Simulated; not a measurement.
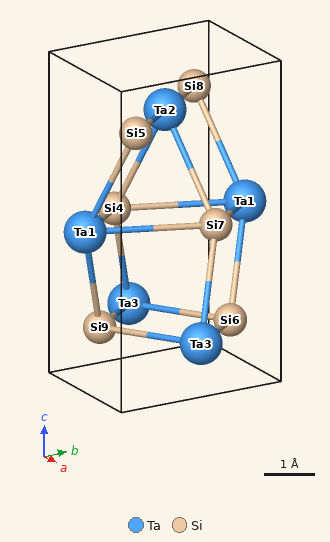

Figure 1. The starting structure (ball-and-stick view of the cell of the calculation, seen slightly off an axis; atoms are numbered from 1 in the order of the input).

**Geometry relaxation of TaSi₂ (part 1 of 2)**

- system: TaSi₂ (P6₂22, 9 atoms in the cell)
- method: DFT PBE, scalar-relativistic, plane waves, PAW, no spin polarisation

The structure derives from an entry of the Crystallography Open Database. Figures and captions count atoms from 1; the log counts them from 0 in places.

The input:
```yaml
crystal:
  lattice:
    - [4.7799993808, 0.0, 0.0]
    - [-2.3899996904, 4.1396008938, 0.0]
    - [0.0, 0.0, 6.564]
  atoms:
    - { symbol: Ta, position: [0.5, 0.0, 0.5] }
    - { symbol: Ta, position: [0.5, 0.5, 0.8333333333] }
    - { symbol: Ta, position: [0.0, 0.5, 0.1666666667] }
    - { symbol: Si, position: [0.16665, 0.3333, 0.5] }
    - { symbol: Si, position: [0.83335, 0.16665, 0.8333333333] }
    - { symbol: Si, position: [0.6667, 0.83335, 0.1666666667] }
    - { symbol: Si, position: [0.83335, 0.6667, 0.5] }
    - { symbol: Si, position: [0.16665, 0.83335, 0.8333333333] }
    - { symbol: Si, position: [0.3333, 0.16665, 0.1666666667] }
basis:
  ecutwfc: 420
kpoints:
  mp_grid: { grid: [6, 6, 4] }
hamiltonian:
  xc: pbe
scf:
  occupations: { method: gaussian, width: 0.1 }
output:
  forces: true
  stress: true
  eigenvalues: true
relax:
  adjacent_minimum: "off"
  f_tol: 0.05
  max_steps: 80
  cell: { stress_tol: 0.5 }
```

Hardware: 2 threads of Intel Xeon @ 2.50GHz (Skylake/Cascade Lake), 189 GiB of memory available, shared host.

Command:
```bash
dft run input.yaml --threads 2 --pin off --max-ram 5120MiB --backend cpu --events-out ev --progress --plain --runs-dir out
```

Log:
```
Engine: dft, x86_64-unknown-linux-gnu
Pseudopotentials: kind: paw
Pseudopotential: Ta, paw, valence charge 13, recommended cutoff 420 eV (normal), Ta.paw
Pseudopotential: Si, paw, valence charge 4, recommended cutoff 420 eV (normal), Si.paw
Functional definition: PBE
  parameter kappa = 0.804
  parameter beta = 0.06672455060314922
  exchange = pbe_x(kappa = kappa, mu = beta*pi^2/3)
  correlation = pbe_c(beta = beta)
Crystal: 9 atoms, lattice volume = 129.884 Å³
Basis set: ecut = 420 eV, 2523 PW (Γ), exchange–correlation on 64×64×90 points (8 copies of the dense FFT grid, shifted against one another)
Bands: 41, of which v1, the nominal top of the filled ones, is band 32 counted from 1 (31 counted from 0)
Symmetry: 12 space group operations
Space group: P6222 (ITA 180), of the structure as read, at distance tolerance 5.1e-5 Å
k-points: 21 of 144 (time reversal used)
Non-local potential: Ta, projectors of the file, l = 0: 3, l = 1: 2, l = 2: 2, l = 3: 1
Non-local potential: Si, projectors of the file, l = 0: 2, l = 1: 2, l = 2: 2
PAW form: soft (Blöchl's): semilocal exchange-correlation on the pseudo side does not see the compensation charge
PAW one-centre angular grid: Ta, 590 points (default); XC on 64 Gauss nodes
PAW one-centre angular grid: Si, 110 points (default); XC on 64 Gauss nodes
Initial density: superposition of atomic densities (neutral atoms: chi_scale 0, normalization atom), corrected by the library's trained network
Initial wavefunctions: pseudopotential atomic-orbital guess
Functional: x = pbe(κ = 0.804, μ = 0.2195149727645171), c = pbe(β = 0.06672455060314922)
SCF iter   1: F=—  HF=-33615.764589 eV  |F-HF|=—  |Δ(HF+E_count)|=         —  Δρ=3.86e-3  dr2=1.24e-2  ethr=1.77e-3  ⟨swp⟩=7.2  Hψ=4040  notcnv=0
preconditioner: auto → Kerker (q_TF=auto, 2.418 Å⁻¹)  [metal: Δε(μ)=0.039 eV  Ē_g=7.362 eV  σ=0.100 eV  W_gap=0.22  n_scr=22 (ndim 8)  ℏωp=20.3 eV  f_vac=0.000  D(μ)=4.45/eV (n_scr^D=34)]
SCF iter   2: F=—  HF=-33615.765482 eV  |F-HF|=—  |Δ(HF+E_count)|=   8.93e-4  Δρ=2.20e-3  dr2=3.79e-3  ethr=1.97e-5  ⟨swp⟩=2.0  Hψ=1152  notcnv=0
SCF iter   3: F=—  HF=-33615.766107 eV  |F-HF|=—  |Δ(HF+E_count)|=   6.25e-4  Δρ=4.30e-4  dr2=2.68e-4  ethr=6.01e-6  ⟨swp⟩=2.6  Hψ=1185  notcnv=0
SCF iter   4: F=—  HF=-33615.766069 eV  |F-HF|=—  |Δ(HF+E_count)|=   3.81e-5  Δρ=1.07e-4  dr2=1.66e-5  ethr=4.26e-7  ⟨swp⟩=2.3  Hψ=1141  notcnv=0
SCF iter   5: F=—  HF=-33615.766001 eV  |F-HF|=—  |Δ(HF+E_count)|=   6.72e-5  Δρ=1.60e-5  dr2=3.41e-7  ethr=2.63e-8  ⟨swp⟩=2.1  Hψ=1197  notcnv=0
SCF iter   6: F=-33615.766001 eV  HF=-33615.766001 eV  |F-HF|=3.64e-9  |Δ(HF+E_count)|=   2.97e-8  Δρ=2.72e-6  dr2=9.93e-9  ethr=1.59e-10  ⟨swp⟩=9.3  Hψ=3651  notcnv=0
SCF 1 converged in 6 iterations: F = -33615.766001 eV  dr2 = 9.93e-9
  greatest PAW one-centre occupation: 1.000 electrons in one spin orbital (limit 2), on the Ta atom at site 2 (counted from 0), in its partial waves of l = 0
relax step   1: F+E_penalty+E_count = -33615.76600134 eV  Δ(F+E_penalty+E_count) = +0.000e0 eV  max|allowed force component| = 7.582e-1 eV/Å  Δτ_max = 0.0000 Å  P = +3.540 GPa  Ω = 129.884 Å³  (6 SCF iters, dr2 threshold 1.00e-7 eV, accepted)
Crystal: 9 atoms, lattice volume = 133.462 Å³
Basis set: ecut = 420 eV, 2579 PW (Γ), exchange–correlation on 64×64×90 points (8 copies of the dense FFT grid, shifted against one another)
Initial density: handed on by an earlier stage of this run
Initial wavefunctions: those handed on with the density
iter 1 solved again at ethr=1.04e-4 eV; its pass at ethr=3.10e-3 eV (dr2=6.58e-2 eV) is discarded
SCF iter   1: F=—  HF=-33615.928609 eV  |F-HF|=—  |Δ(HF+E_count)|=         —  Δρ=4.93e-3  dr2=6.93e-2  ethr=1.04e-4  ⟨swp⟩=1.0  Hψ=4366  notcnv=0
preconditioner: auto → Resta (q_TF=auto, 2.407 Å⁻¹)  ε∞=8.7  [insulator: Δε(μ)=0.120 eV  Ē_g=7.238 eV  σ=0.100 eV  W_gap=0.56  n_scr=22 (ndim 8)  ℏωp=20.1 eV  f_vac=0.000  D(μ)=3.15/eV (n_scr^D=22)  ε∞_Penn≈8.7]
SCF iter   2: F=—  HF=-33615.915322 eV  |F-HF|=—  |Δ(HF+E_count)|=   1.33e-2  Δρ=2.62e-3  dr2=1.76e-2  ethr=1.04e-4  ⟨swp⟩=1.2  Hψ=870  notcnv=0
SCF iter   3: F=—  HF=-33615.910888 eV  |F-HF|=—  |Δ(HF+E_count)|=   4.43e-3  Δρ=3.40e-4  dr2=1.04e-4  ethr=2.79e-5  ⟨swp⟩=2.0  Hψ=1202  notcnv=0
SCF iter   4: F=—  HF=-33615.910894 eV  |F-HF|=—  |Δ(HF+E_count)|=   6.41e-6  Δρ=6.86e-5  dr2=4.76e-6  ethr=1.64e-7  ⟨swp⟩=2.4  Hψ=1353  notcnv=0
iter 5 did not close the SCF: its close was put off for the readings that it lacked (scf_convergence_deferred on its scf_iter line)
SCF iter   5: F=-33615.910894 eV  HF=-33615.910894 eV  |F-HF|=7.35e-10  |Δ(HF+E_count)|=   3.56e-7  Δρ=5.06e-6  dr2=2.23e-8  ethr=7.55e-9  ⟨swp⟩=2.5  Hψ=1274  notcnv=0
SCF iter   6: F=-33615.910894 eV  HF=-33615.910894 eV  |F-HF|=4.37e-11  |Δ(HF+E_count)|=   4.93e-9  Δρ=9.24e-7  dr2=9.12e-10  ethr=3.55e-11  ⟨swp⟩=4.3  Hψ=3264  notcnv=0
SCF 2 converged in 6 iterations: F = -33615.910894 eV  dr2 = 9.12e-10
  greatest PAW one-centre occupation: 0.999 electrons in one spin orbital (limit 2), on the Ta atom at site 2 (counted from 0), in its partial waves of l = 0
relax step   2: F+E_penalty+E_count = -33615.91089357 eV  Δ(F+E_penalty+E_count) = -1.449e-1 eV  max|allowed force component| = 1.300e-1 eV/Å  Δτ_max = 0.0701 Å  P = -2.244 GPa  Ω = 133.462 Å³  energy of the carried Pulay correction = -1.075e-3 eV  (6 SCF iters, dr2 threshold 9.00e-7 eV, accepted)
Crystal: 9 atoms, lattice volume = 132.089 Å³
Basis set: ecut = 420 eV, 2543 PW (Γ), exchange–correlation on 64×64×90 points (8 copies of the dense FFT grid, shifted against one another)
iter 1 solved again at ethr=5.56e-6 eV; its pass at ethr=3.10e-3 eV (dr2=3.50e-3 eV) is discarded
SCF iter   1: F=—  HF=-33615.930949 eV  |F-HF|=—  |Δ(HF+E_count)|=         —  Δρ=1.19e-3  dr2=3.43e-3  ethr=5.56e-6  ⟨swp⟩=1.4  Hψ=4019  notcnv=0
preconditioner: auto → Resta (q_TF=auto, 2.412 Å⁻¹)  ε∞=8.7  [insulator: Δε(μ)=0.121 eV  Ē_g=7.278 eV  σ=0.100 eV  W_gap=0.57  n_scr=22 (ndim 8)  ℏωp=20.2 eV  f_vac=0.000  D(μ)=3.40/eV (n_scr^D=22)  ε∞_Penn≈8.7]
SCF iter   2: F=—  HF=-33615.930191 eV  |F-HF|=—  |Δ(HF+E_count)|=   7.58e-4  Δρ=6.29e-4  dr2=8.71e-4  ethr=5.44e-6  ⟨swp⟩=1.1  Hψ=871  notcnv=0
SCF iter   3: F=—  HF=-33615.929912 eV  |F-HF|=—  |Δ(HF+E_count)|=   2.79e-4  Δρ=7.28e-5  dr2=5.96e-6  ethr=1.38e-6  ⟨swp⟩=2.0  Hψ=1179  notcnv=0
iter 4 did not close the SCF: its close was put off for the readings that it lacked (scf_convergence_deferred on its scf_iter line)
SCF iter   4: F=-33615.929912 eV  HF=-33615.929912 eV  |F-HF|=7.28e-8  |Δ(HF+E_count)|=   2.26e-7  Δρ=1.41e-5  dr2=2.54e-7  ethr=9.46e-9  ⟨swp⟩=2.5  Hψ=1401  notcnv=0
iter 5 did not close the SCF: its close was put off for the readings that it lacked (scf_convergence_deferred on its scf_iter line)
SCF iter   5: F=-33615.929912 eV  HF=-33615.929912 eV  |F-HF|=3.13e-10  |Δ(HF+E_count)|=   2.12e-8  Δρ=1.49e-6  dr2=2.74e-9  ethr=4.03e-10  ⟨swp⟩=2.4  Hψ=1235  notcnv=0
SCF iter   6: F=-33615.929912 eV  HF=-33615.929912 eV  |F-HF|=2.18e-11  |Δ(HF+E_count)|=  7.28e-12  Δρ=3.07e-7  dr2=1.10e-10  ethr=4.34e-12  ⟨swp⟩=2.2  Hψ=2753  notcnv=0
SCF 3 converged in 6 iterations: F = -33615.929912 eV  dr2 = 1.10e-10
relax step   3: F+E_penalty+E_count = -33615.92991200 eV  Δ(F+E_penalty+E_count) = -1.902e-2 eV  max|allowed force component| = 4.284e-3 eV/Å  Δτ_max = 0.0091 Å  P = -0.242 GPa  Ω = 132.089 Å³  energy of the carried Pulay correction = -6.660e-4 eV  (6 SCF iters, dr2 threshold 9.00e-7 eV, accepted)
Basis set: ecut = 420 eV, 2543 PW (Γ), exchange–correlation on 72×72×90 points (8 copies of the dense FFT grid, shifted against one another)
Initial wavefunctions: pseudopotential atomic-orbital guess (no wavefunctions were taken with the density)
iter 1 solved again at ethr=3.50e-7 eV; its pass at ethr=3.10e-3 eV (dr2=2.21e-4 eV) is discarded
SCF iter   1: F=—  HF=-33615.930592 eV  |F-HF|=—  |Δ(HF+E_count)|=         —  Δρ=1.21e-4  dr2=4.77e-7  ethr=3.50e-7  ⟨swp⟩=3.0  Hψ=6076  notcnv=0
preconditioner: auto → Resta (q_TF=auto, 2.412 Å⁻¹)  ε∞=8.7  [insulator: Δε(μ)=0.125 eV  Ē_g=7.282 eV  σ=0.100 eV  W_gap=0.59  n_scr=22 (ndim 8)  ℏωp=20.2 eV  f_vac=0.000  D(μ)=3.38/eV (n_scr^D=22)  ε∞_Penn≈8.7]
SCF iter   2: F=—  HF=-33615.930595 eV  |F-HF|=—  |Δ(HF+E_count)|=   3.58e-6  Δρ=6.12e-5  dr2=1.22e-7  ethr=7.58e-10  ⟨swp⟩=2.0  Hψ=1269  notcnv=0
iter 3 did not close the SCF: its close was put off for the readings that it lacked (scf_convergence_deferred on its scf_iter line)
SCF iter   3: F=-33615.930605 eV  HF=-33615.930605 eV  |F-HF|=1.11e-9  |Δ(HF+E_count)|=   9.30e-6  Δρ=1.09e-6  dr2=5.10e-10  ethr=1.94e-10  ⟨swp⟩=1.0  Hψ=861  notcnv=0
iter 4 did not close the SCF: its close was put off for the readings that it lacked (scf_convergence_deferred on its scf_iter line)
SCF iter   4: F=-33615.930605 eV  HF=-33615.930605 eV  |F-HF|=3.64e-11  |Δ(HF+E_count)|=   1.27e-9  Δρ=3.88e-7  dr2=6.87e-11  ethr=1.00e-12  ⟨swp⟩=2.2  Hψ=1342  notcnv=0
iter 5 did not close the SCF: its close was put off for the readings that it lacked (scf_convergence_deferred on its scf_iter line)
SCF iter   5: F=-33615.930605 eV  HF=-33615.930605 eV  |F-HF|=7.28e-12  |Δ(HF+E_count)|=  4.37e-11  Δρ=9.25e-8  dr2=6.88e-12  ethr=1.00e-12  ⟨swp⟩=1.0  Hψ=861  notcnv=0
iter 6 did not close the SCF: its close was put off for the readings that it lacked (scf_convergence_deferred on its scf_iter line)
SCF iter   6: F=-33615.930605 eV  HF=-33615.930605 eV  |F-HF|=7.28e-12  |Δ(HF+E_count)|=  7.28e-12  Δρ=1.17e-8  dr2=1.48e-13  ethr=1.00e-12  ⟨swp⟩=1.0  Hψ=861  notcnv=0
SCF iter   7: F=-33615.930605 eV  HF=-33615.930605 eV  |F-HF|=7.28e-12  |Δ(HF+E_count)|=  7.28e-12  Δρ=1.43e-9  dr2=2.74e-15  ethr=1.00e-12  ⟨swp⟩=1.7  Hψ=2026  notcnv=0
SCF 4 converged in 7 iterations: F = -33615.930605 eV  dr2 = 2.74e-15
relax step   4: F+E_penalty+E_count = -33615.93060477 eV  Δ(F+E_penalty+E_count) = -6.928e-4 eV  max|allowed force component| = 4.225e-3 eV/Å  Δτ_max = 0.0000 Å  P = -0.235 GPa  Ω = 132.089 Å³  stress off target by 2.59e-1 GPa  SCF on the basis re-selected at this cell (its energy is not comparable with the rows above)  (7 SCF iters)
```

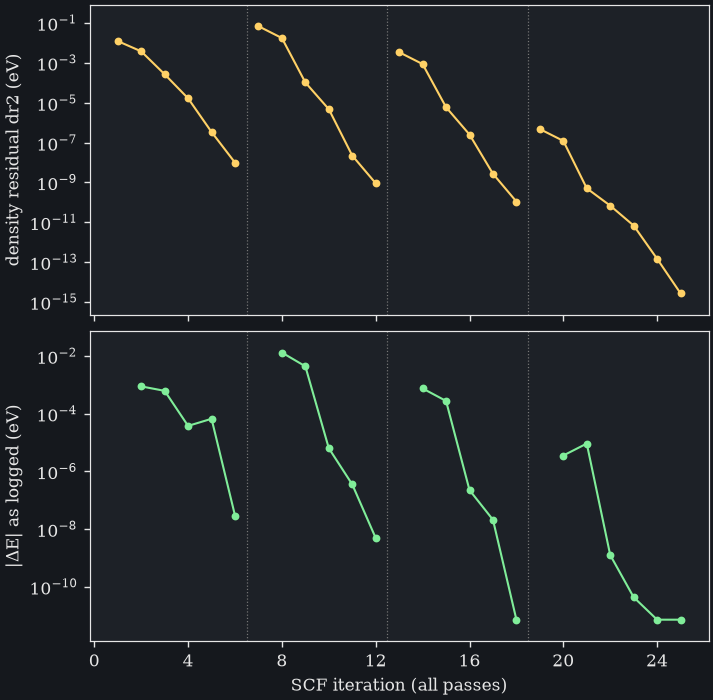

Figure 2. Convergence of the self-consistent field: density residual dr2 and size of the energy change against the SCF iteration. The dotted lines part the SCF passes of the relaxation: geometry steps, rejected trials and re-solves on a re-selected basis. The passes take 6, 6, 6 and 7 iterations.

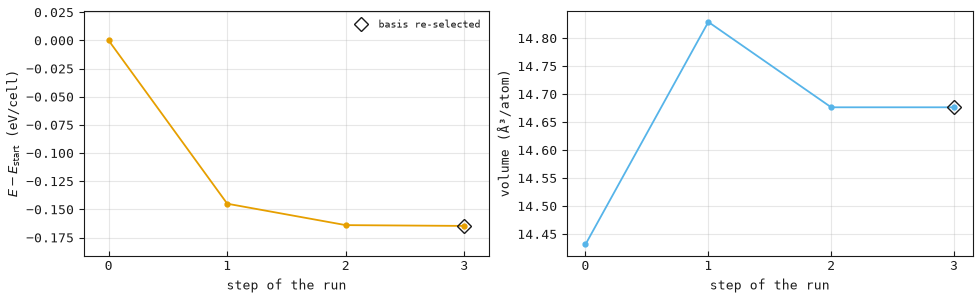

Figure 3. Progress of the relaxation, step by step (the first geometry is step 0 here and step 1 in the log).
